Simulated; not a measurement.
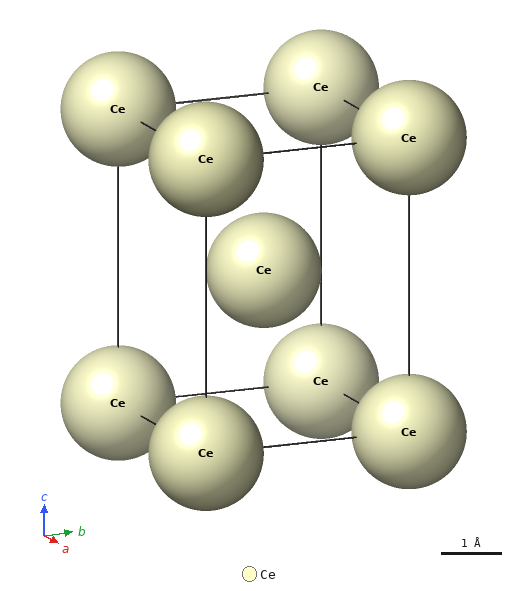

A spheres-only rendering, viewed slightly off an axis. Atoms at the boundary of the conventional unit cell (the box) are drawn once for each face, edge or corner they touch.

Unit-cell dimensions: a = 3.687 Å, b = 3.687 Å, c = 5.058 Å, α = 90.00°, β = 90.00°, γ = 90.00°.

Q: How many atoms are there in one cell?

A: 2 (cerium), counting shared atoms by their share.

Q: Identify the Bravais lattice.

A: Body-centred tetragonal.

Q: Which of the 230 space groups is it?

A: I4/mmm (No. 139), with Ce on 2a.

Origin of the cell: a structure as deposited in the Crystallography Open Database. The cell was then strained or its atoms displaced on purpose. It was run through an electronic-structure code as a DFT input.

At this level of theory the cell isn't at rest (stretched, at -5 GPa), so its distances can differ from those at equilibrium, the more so the softer the solid.

The run behind this needed 57 s of wall time on one thread (processor not recorded). The program was a development build.
